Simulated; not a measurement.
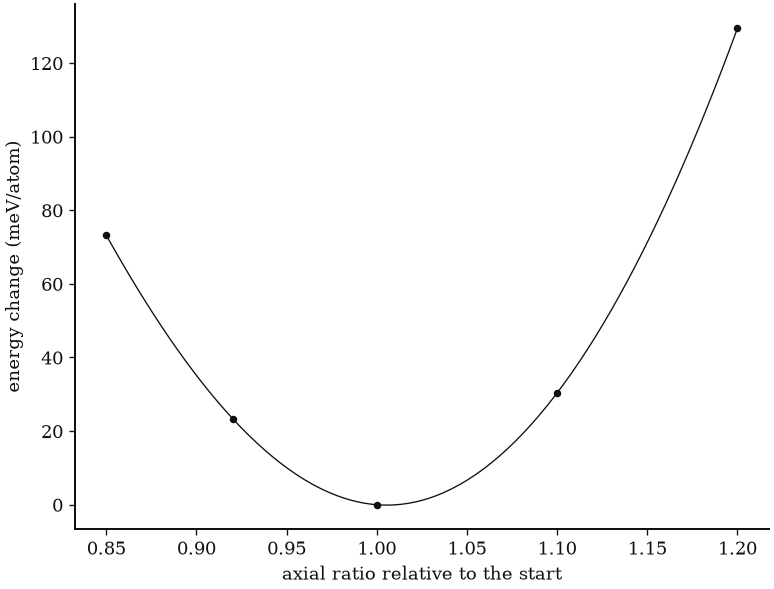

The plot gives the computed energy change against relative axial ratio for SnSeS, space group P3m1 (No. 156).

Structure:
```
CELL_PARAMETERS angstrom
3.76020 0.00000 0.00000
-1.88010 3.25643 0.00000
0.00000 0.00000 6.36403
ATOMIC_POSITIONS crystal
Sn 0.33333 0.66667 0.00765
Se 0.00000 0.00000 0.75771
S 0.66667 0.33333 0.23464
```

How it was computed, with an electronic-structure code: deformation of a crystal at fixed volume, lengths along the axis scaled against those across it, fractional coordinates fixed, by plane-wave density functional theory with PAW datasets, free energies less that of the undisturbed cell, pressure positive in compression; scalar-relativistic. Level: PBE with D3(BJ), no spin polarisation.

- wave cutoff: 420 eV
- k mesh: 9×9×6
- occupations: Gaussian
- smearing width: 0.05 eV
- k shift: (0, 0, 0) (mesh steps)
- start: as given
- path: axial
- axis direction: (0, 0, 1) (Cartesian unit vector)

From this curve and the settings, what does the calculation give for the pressure and gap on the k mesh at the same points?

The pressure rises from −1.054 GPa at relative axial ratio 0.85 to 0.913 GPa at 1.20, and changes sign near 1.02. The gap on the k mesh is zero at relative axial ratio 1.20 and open elsewhere, at most 0.985 eV at 1.00.

| axial ratio relative to the start | pressure (GPa) | gap on the k mesh (eV) |
| --- | --- | --- |
| 0.85 | −1.054 | 0.245 |
| 0.92 | −0.516 | 0.819 |
| 1.00 | −0.071 | 0.985 |
| 1.10 | 0.370 | 0.485 |
| 1.20 | 0.913 | 0.000 |

Caveats: gap closes along the scan on a mesh chosen for the insulator; odd k mesh can miss points on the zone edge; reference crystal is not relaxed; the atomic fractions, and in a volume scan the shape, are frozen while scaling, which makes layered, chain and framework solids too stiff.

Time and hardware: 5 of the runs behind this (PBE+D3(BJ) single point; inputs of 3 atoms) needed 10 to 16 s of wall time each (median 13 s), on one thread (processor not recorded). Launch command: `dft run input.yaml --threads 1 --pin off --max-ram 1228MiB --backend cpu --events-out ev --progress --plain --runs-dir out`. The program was a development build.
